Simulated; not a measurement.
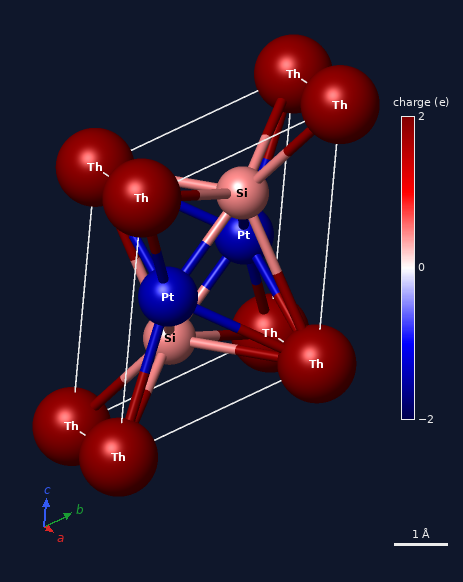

Shown here is a ball-and-stick view of the crystal, taken slightly off an axis. Thin lines show the simulation cell, with boundary atoms drawn in all their periodic places. The atoms of this ThSi₂Pt₂ cell are coloured by their Bader charge.

Method used: DFT, PAW plane waves, PBE. It ran with a cutoff energy of 420 eV, k-mesh 9×9×7, Fermi-Dirac smearing of 0.1 eV, no spin polarisation.

> Describe the charge distribution among the elements.

Most positive: Th; most negative: Pt. Charges: about Th +1.8 e; Si +0.4 e; Pt -1.4 e.

About the cell: it is a structure as deposited in the Crystallography Open Database, scaled to 98.2 % of the listed volume, and it is unrelaxed. A calculation with the program used it as input.

At this level of theory the cell isn't at rest (compressed, at 10 GPa and force components up to 1.1 eV/Å), so its distances can differ from those at equilibrium, the more so the softer the solid.

Cost: the run behind this (5 atoms in its input) took 2.5 min of wall time on one thread (processor not recorded). The program was a development build.
